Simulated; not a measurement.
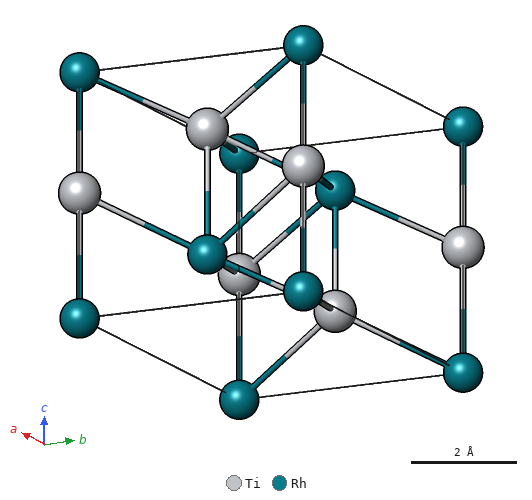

The image is a ball-and-stick drawing of a crystal, viewed from a general direction. The box is the conventional unit cell; atoms on or close to its faces, edges and corners are drawn wherever they repeat.

What does the picture show?

It has the composition TiRh. The symmetry is that of R3m (No. 160), on a rhombohedral (trigonal R) lattice. Content of the cell: 3 Ti, 3 Rh (Z = 3). About every Ti there are eight Rh in a cubic arrangement at about 2.6 to 2.7 Å. Rh is surrounded by eight Ti in a cubic arrangement at about 2.6 to 2.7 Å. Some metal-metal contacts may not be counted. The bonds build a three-dimensional framework.

Starting structure: a structure listed in the Materials Project. The cell was then strained or its atoms displaced on purpose. The program was used for an electronic-structure calculation on it.

At this level of theory the cell isn't at rest (stretched, at -13 GPa), so its distances can differ from those at equilibrium, the more so the softer the solid.

Timing: the LDA single point behind this (2 atoms in its input) took 19 s of wall time on one thread (processor not recorded). The program was a development build.
